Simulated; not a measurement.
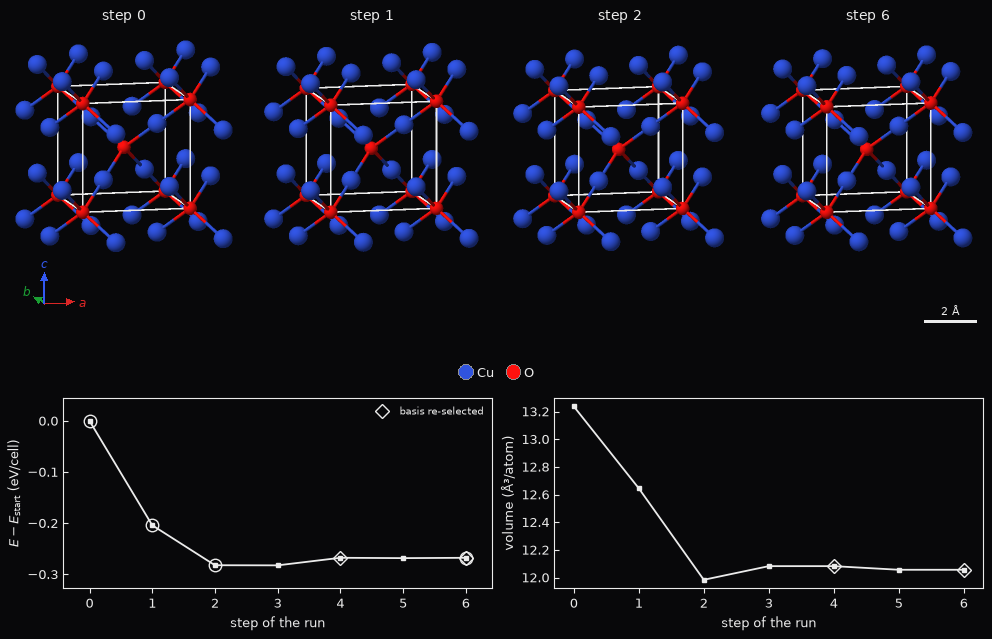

Frames of a relaxation of solid Cu2O (built on the measured structure type), marked on the history of the run. Style: ball-and-stick. Shown: the cell of the calculation, slightly off an axis.

Computed with an electronic-structure code, DFT, LDA, plane waves, PAW.

Input
```yaml
crystal:
  lattice:
    - [4.2984527194, 0.0, 0.0]
    - [0.0, 4.2984527194, 0.0]
    - [0.0, 0.0, 4.2984527194]
  atoms:
    - { symbol: Cu, position: [0.25, 0.25, 0.25] }
    - { symbol: Cu, position: [0.25, 0.75, 0.75] }
    - { symbol: Cu, position: [0.75, 0.75, 0.25] }
    - { symbol: Cu, position: [0.75, 0.25, 0.75] }
    - { symbol: O, position: [0.0, 0.0, 0.0] }
    - { symbol: O, position: [0.5, 0.5, 0.5] }
kpoints:
  mp_grid: { grid: [6, 6, 6] }
hamiltonian:
  xc: lda
scf:
  occupations: { method: fermi_dirac, width: 0.02 }
relax:
  f_tol: 0.005
  cell: {}
```

Launched with:
```bash
dft run input.yaml --threads 4 --pin off --max-ram 7372MiB --backend cpu --events-out ev --progress --plain --runs-dir out
```

**Describe the path.**

The atoms keep their places relative to the cell (all moves are under 0.005 Å). The volume changes by −8.9 %, with a = b = c 4.298 → 4.167 Å (−3.1 %). Among the contacts that change: Cu1–O5 1.861 → 1.804 Å. The space group stays Pn-3m (No. 224). Over 4 accepted moves (6 points after the start) the energy falls by 0.268 eV per cell of the calculation. All forces vanish by symmetry, so only the cell relaxes. The pressure goes from −11.06 to −0.01 GPa. The SCF was repeated twice at an unchanged geometry on a basis and grid sized afresh for the cell, which shifted the energy by 14.8 meV per cell of the calculation at most. Cost: 6.6 s on 4 threads of Arm Neoverse V2, on a shared host, peak memory 0.42 GiB. Energy changes below include the shifts from bases selected anew. From step 0 to 1: volume −4.5 %, energy −0.204 eV per cell of the calculation. From step 1 to 2: volume −5.2 %, energy −78.2 meV per cell of the calculation. From step 2 to 6: volume +0.6 %, energy +14.5 meV per cell of the calculation.

| step | E − E(0), meV/atom | pressure, GPa | volume, Å³/atom | note |
| --- | --- | --- | --- | --- |
| 0 | 0.00 | -11.06 | 13.237 |  |
| 1 | -34.01 | -6.11 | 12.645 |  |
| 2 | -47.04 | 1.24 | 11.984 |  |
| 3 | -47.08 | 0.00 | 12.082 |  |
| 4 | -44.61 | -0.33 | 12.082 | same geometry, new basis |
| 5 | -44.72 | 0.00 | 12.056 |  |
| 6 | -44.62 | -0.01 | 12.056 | same geometry, new basis |
